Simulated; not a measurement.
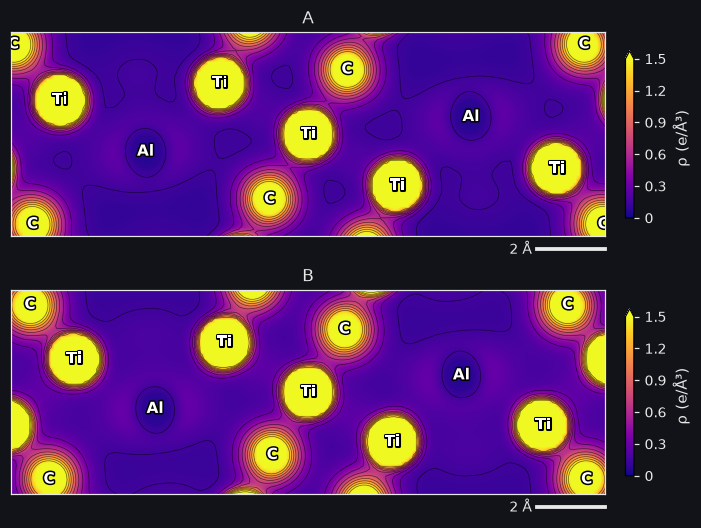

Ti5Al2C3. The valence charge density (pseudo) of two cells that differ in size and shape, on the (101̄) plane of each (indices in the axes of the calculation cell), at one length scale and on one colour scale; one has 12.1 and the other 13.7 Å³ an atom.

All numbers below come from an electronic-structure code, DFT PBE, scalar-relativistic, plane waves, PAW.

**Which panel shows the smaller cell, and what does the compression change?**

Panel B is the smaller cell, by 11 % in volume. From the larger cell to the smaller, Ti–C goes from 2.22 to 2.13 Å, and the density at its midpoint from 0.45 to 0.53 e/Å³; Ti–Al goes from 2.95 to 2.81 Å, and the density at its midpoint from 0.18 to 0.22 e/Å³; the pressure goes from −4.9 to 19 GPa.

Run times: of two timed runs behind this (PBE single point; inputs of 10 atoms), the shorter took 55 s of wall time and the longer 57 s, on 2 threads of Intel Xeon at 2.7 GHz. The hosts were shared, so the times are rough. The program was a development build.
